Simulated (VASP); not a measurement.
## Single-point calculation of ZrSe2 (part 1 of 2)

The run: single-point calculation of ZrSe2 (P-3m1, 3 atoms in the cell). Method and program: Kohn-Sham DFT of a periodic cell, PBE, spin-orbit coupling, VASP PAW PBE potentials, recommended, no spin polarisation (VASP 6.6.1).

The structure derives from an entry of the Crystallography Open Database. It belongs to a series of runs on one base structure; here: grid = ENCUT=300 k=5x5x3 EDIFF=1e-07 PREC=Accurate LASPH=True LREAL=False SIGMA=0.02.

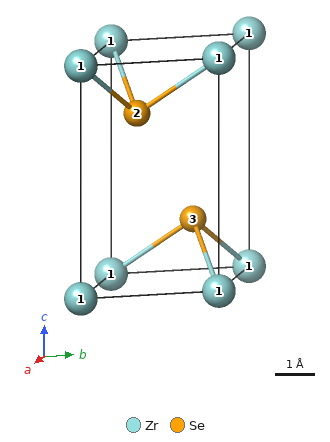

**Figure 1.** The structure (ball-and-stick view of the cell of the calculation, seen slightly off an axis; atoms are numbered from 1 in the order of the input). Near neighbours in the crystal (not all of them lie inside the picture): Zr has 6 Se at 2.68 Å; Se has 3 Zr at 2.68 Å.

**Key numbers**

| quantity | value |
| --- | --- |
| outcome | converged |
| space group (tolerance 0.01 Å) | P-3m1 (164) |
| electrons treated | 24 |
| free energy | −19.6303 eV |
| Fermi energy | 4.560 eV |
| gap on the k-point mesh | 0.31 eV |
| pressure | 2.09 GPa |
| largest force (length of the vector) | 0.294 eV/Å |
| hardware | 1 thread of Intel Xeon (Sapphire Rapids), 176 GiB of memory available, shared host |

**Remarks**

Settings noted for this run: grid = ENCUT=300 k=5x5x3 EDIFF=1e-07 PREC=Accurate LASPH=True LREAL=False SIGMA=0.02. The settings depart from the standard set-up of this series, which can bear on the numbers.

**INCAR**
```
ALGO = Normal
EDIFF = 1E-7
ENCUT = 300
GGA = PE
GGA_COMPAT = False
ISIF = 2
ISMEAR = 0
LASPH = True
LCHARG = False
LMAXMIX = 4
LORBIT = 11
LREAL = False
LSORBIT = True
LWAVE = False
MAGMOM = 0 0 0 0 0 0 0 0 0
NBANDS = 40
NELM = 100
PREC = Accurate
SIGMA = 0.02
```

**KPOINTS**
```
k-points
0
Gamma
  5 5 3
```

**POSCAR**
```
ZrSe2
1.0
    3.7980000000      0.0000000000      0.0000000000
   -1.8990000000      3.2891644836      0.0000000000
    0.0000000000      0.0000000000      6.1920000000
Zr Se
1 2
Direct
    0.0000000000      0.0000000000      0.0000000000
    0.6666666667      0.3333333333      0.7500000000
    0.3333333333      0.6666666667      0.2500000000
```

Run as:
```bash
cat potpaw_PBE.64/Zr_sv/POTCAR potpaw_PBE.64/Se/POTCAR > POTCAR
mpirun -np 1 vasp_ncl > vasp.out
```

**OSZICAR**
```
N       E                     dE             d eps       ncg     rms          rms(c)
DAV:   1     0.125299785091E+03    0.12530E+03   -0.82836E+03  1000   0.725E+02
DAV:   2    -0.112983550436E+02   -0.13660E+03   -0.13011E+03  1208   0.220E+02
DAV:   3    -0.206982972964E+02   -0.93999E+01   -0.92947E+01  1400   0.473E+01
DAV:   4    -0.212717360566E+02   -0.57344E+00   -0.56970E+00  1392   0.914E+00
DAV:   5    -0.212796957662E+02   -0.79597E-02   -0.79595E-02  1296   0.110E+00    0.137E+01
DAV:   6    -0.196869230771E+02    0.15928E+01   -0.21179E+00   984   0.114E+01    0.536E+00
DAV:   7    -0.196301792377E+02    0.56744E-01   -0.41461E-01  1224   0.344E+00    0.263E+00
DAV:   8    -0.196293477657E+02    0.83147E-03   -0.70639E-02  1168   0.142E+00    0.608E-01
DAV:   9    -0.196299812992E+02   -0.63353E-03   -0.62562E-03  1176   0.466E-01    0.410E-01
DAV:  10    -0.196301921676E+02   -0.21087E-03   -0.78726E-04  1272   0.191E-01    0.112E-01
DAV:  11    -0.196302755490E+02   -0.83381E-04   -0.15447E-04  1192   0.841E-02    0.439E-02
DAV:  12    -0.196302732837E+02    0.22653E-05   -0.12184E-05  1216   0.259E-02    0.118E-02
DAV:  13    -0.196302792787E+02   -0.59950E-05   -0.10189E-05  1112   0.164E-02    0.661E-03
DAV:  14    -0.196302802169E+02   -0.93815E-06   -0.78706E-07  1112   0.437E-03    0.428E-03
DAV:  15    -0.196302804730E+02   -0.25613E-06   -0.21855E-07  1064   0.254E-03    0.781E-04
DAV:  16    -0.196302805659E+02   -0.92911E-07   -0.76273E-08   976   0.138E-03
   1 F= -.19630281E+02 E0= -.19630281E+02  d E =-.233816E-23  mag=     0.0000     0.0000    -0.0000
```

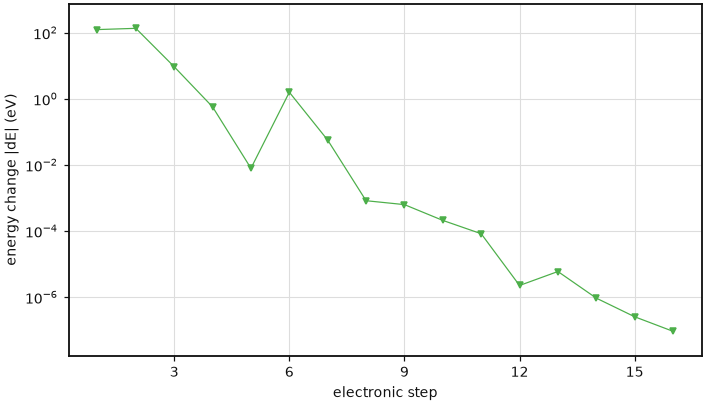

**Figure 2.** Convergence of the self-consistent field: energy change |dE| against the electronic step. It takes 16 electronic steps. The density is held fixed in the first few steps, and dE rises again when its update begins.

**Parts of OUTCAR**
```
EDIFF = 1E-7
   ENCUT = 300
   GGA = PE
   ISIF = 2
   ISMEAR = 0
   LASPH = True
   LORBIT = 11
   LREAL = False
   LSORBIT = True
   NELM = 100
   PREC = Accurate

 Found     12 irreducible k-points:

 Following reciprocal coordinates:
            Coordinates               Weight
  0.000000  0.000000  0.000000      1.000000
  0.200000 -0.000000  0.000000      6.000000
  0.400000 -0.000000  0.000000      6.000000
  0.200000  0.200000  0.000000      6.000000
  0.400000  0.200000  0.000000      6.000000
  0.000000  0.000000  0.333333      2.000000
   k-points           NKPTS =     12   k-points in BZ     NKDIM =     12   number of bands    NBANDS=     40
   number of dos      NEDOS =    301   number of ions     NIONS =      3
   total plane-waves  NPLWV =  20736
   dimension x,y,z NGX =    24 NGY =   24 NGZ =   36
   dimension x,y,z NGXF=    48 NGYF=   48 NGZF=   72
   ions per type =               1   2
   NGX,Y,Z   is equivalent  to a cutoff of  10.51, 10.51,  9.67 a.u.
   NGXF,Y,Z  is equivalent  to a cutoff of  21.01, 21.01, 19.33 a.u.
 SYSTEM =  unknown system
   PREC   = accura    normal or accurate (medium, high low for compatibility)
   ISTART =      0    job   : 0-new  1-cont  2-samecut
   ICHARG =      2    charge: 1-file 2-atom 10-const
   ISPIN  =      1    spin polarized calculation?
   LNONCOLLINEAR =      T non collinear calculations
   LSORBIT =      T    spin-orbit coupling
   LASPH  =      T    aspherical Exc in radial PAW
   ENCUT  =  300.0 eV  22.05 Ry    4.70 a.u.   5.36  5.36  8.74*2*pi/ulx,y,z
   NELM   =    100;   NELMIN=  2; NELMDL= -5     # of ELM steps
   EDIFF  = 0.1E-06   stopping-criterion for ELM
   LREAL  =      F    real-space projection
   EDIFFG = 0.1E-05   stopping-criterion for IOM
   NSW    =      0    number of steps for IOM
   IBRION =     -1    ionic relax: 0-MD 1-quasi-New 2-CG
   NFREE  =      0    steps in history (QN), initial steepest desc. (CG)
   ISIF   =      2    stress and relaxation
   ISYM   =      2    0-nonsym 1-usesym 2-fastsym
   POTIM  = 0.5000    time-step for ionic-motion
   TEBEG  =    0.0;   TEEND  =   0.0 temperature during run
   PSTRESS=    0.0 pullay stress
   NELECT =      24.0000    total number of electrons
   NUPDOWN=      -1.0000    fix difference up-down
   EMIN   =  10.00;   EMAX   =-10.00  energy-range for DOS
   EFERMI =   0.00;   METHOD = LEGACY
   ISMEAR =     0;   SIGMA  =   0.02  broadening in eV -4-tet -1-fermi 0-gaus
   EFERMI_NEDOS =   21; number of points for ismear=-14 and -15
   IALGO  =     38    algorithm
   IMIX   =      4    mixing-type and parameters
     AMIX     =   0.40;   BMIX     =  1.00
     AMIX_MAG =   1.60;   BMIX_MAG =  1.00
  volume/ion in A,a.u.               =      25.78       174.00
  Fermi-wavevector in a.u.,A,eV,Ry     =   1.108293  2.094371 16.712230  1.228314
  Thomas-Fermi vector in A             =   2.244819
   LORBIT       =     11    0 simple, 1 ext, 2 COOP (PROOUT), +10 PAW based schemes
   GGA     = PE    functional components
   LHFCALC =     F    Hartree Fock is set to
   AEXX    =    0.0000 exact exchange contribution
   IVDW    =     0    specifies the selected vdW correction
   LEPSILON=     F    determine dielectric tensor
   LRPA    =     F    only Hartree local field effects (RPA)
 Gauss-broadening in eV      SIGMA  =   0.02
  energy-cutoff  :      300.00
  volume of cell :       77.35
 maximum number of plane-waves:      1882
 NGX is ok and might be reduce to    24
   NGX = 11   NGY = 11   NGZ = 17

 number of electron      24.0000004 magnetization       0.0000000      0.0000000      0.0000000

 number of electron      24.0000004 magnetization       0.0000000     -0.0000000     -0.0000000

 number of electron      24.0000004 magnetization      -0.0000000     -0.0000000     -0.0000000

 number of electron      24.0000004 magnetization       0.0000000     -0.0000000      0.0000000

 Free energy of the ion-electron system (eV)
  ---------------------------------------------------
  ext. energy  EPLUGINS =         0.00000000
  ---------------------------------------------------
  free energy    TOTEN  =       -19.63028057 eV

  energy without entropy =      -19.63028057  energy(sigma->0) =      -19.63028057

 E-fermi :   4.5605     XC(G=0):  -9.4452     alpha+bet :-10.3490

 val. band max:        4.3903419631   @ k =   0.0000   0.0000   0.0000
 cond. band min:       4.6981826124   @ k =   0.0000   0.4000   0.3333
 fundamental gap:      0.3078406493
 Fermi energy:         4.5604836823

 k-point     1 :       0.0000    0.0000    0.0000
  band No.  band energies     occupation
      1     -45.2377      1.00000
      2     -45.2377      1.00000
      3     -24.3869      1.00000
      4     -24.3869      1.00000
      5     -22.7078      1.00000
      6     -22.7078      1.00000
      7     -22.6224      1.00000
      8     -22.6224      1.00000
      9      -8.9465      1.00000
     10      -8.9465      1.00000
     11      -7.6914      1.00000
     12      -7.6914      1.00000
     13      -0.4276      1.00000
     14      -0.4276      1.00000
     15       1.4489      1.00000
     16       1.4489      1.00000
     17       1.5784      1.00000
     18       1.5784      1.00000
     19       3.9007      1.00000
     20       3.9007      1.00000
     21       4.3591      1.00000
     22       4.3591      1.00000
     23       4.3903      1.00000
     24       4.3903      1.00000
     25       5.2735      0.00000
     26       5.2735      0.00000
     27       5.2833      0.00000
     28       5.2833      0.00000
     29       5.8241      0.00000
     30       5.8241      0.00000
     31       8.5198      0.00000
     32       8.5198      0.00000
     33       8.6394      0.00000
     34       8.6394      0.00000
     35       9.0193      0.00000
     36       9.0193      0.00000

 k-point     2 :       0.2000   -0.0000    0.0000
  band No.  band energies     occupation
      1     -45.2334      1.00000
      2     -45.2334      1.00000
      3     -24.4032      1.00000
      4     -24.4032      1.00000
      5     -22.7169      1.00000
      6     -22.7169      1.00000
      7     -22.6591      1.00000
      8     -22.6591      1.00000
      9      -8.6103      1.00000
     10      -8.6103      1.00000
     11      -7.7278      1.00000
     12      -7.7278      1.00000
     13       0.0854      1.00000
     14       0.0854      1.00000
     15       1.1278      1.00000
     16       1.1278      1.00000
     17       1.6925      1.00000
     18       1.6925      1.00000
     19       2.0985      1.00000
     20       2.0985      1.00000
     21       3.3158      1.00000
     22       3.3158      1.00000
     23       3.9599      1.00000
     24       3.9599      1.00000
     25       5.2184      0.00000
     26       5.2184      0.00000
     27       6.1603      0.00000
     28       6.1603      0.00000
     29       6.3519      0.00000
     30       6.3519      0.00000
     31       8.2398      0.00000
     32       8.2398      0.00000
     33       8.5969      0.00000
     34       8.5969      0.00000
     35      10.6648      0.00000
     36      10.6648      0.00000

 k-point     3 :       0.4000   -0.0000    0.0000
  band No.  band energies     occupation
      1     -45.2267      1.00000
      2     -45.2267      1.00000
      3     -24.4319      1.00000
      4     -24.4319      1.00000
      5     -22.7648      1.00000
      6     -22.7648      1.00000
      7     -22.6819      1.00000
      8     -22.6819      1.00000
      9      -8.0314      1.00000
     10      -8.0314      1.00000
     11      -7.7387      1.00000
     12      -7.7387      1.00000
     13      -0.0582      1.00000
     14      -0.0582      1.00000
     15       1.0991      1.00000
     16       1.0991      1.00000
     17       1.3935      1.00000
     18       1.3935      1.00000
     19       1.7678      1.00000
     20       1.7678      1.00000
     21       2.4721      1.00000
     22       2.4721      1.00000
     23       2.9319      1.00000
     24       2.9319      1.00000
     25       4.8642      0.00000
     26       4.8642      0.00000
     27       6.6658      0.00000
     28       6.6658      0.00000
     29       7.0363      0.00000
     30       7.0363      0.00000
     31       8.9872      0.00000
     32       8.9872      0.00000
     33       9.1776      0.00000
     34       9.1776      0.00000
     35      10.5811      0.00000
     36      10.5811      0.00000
```
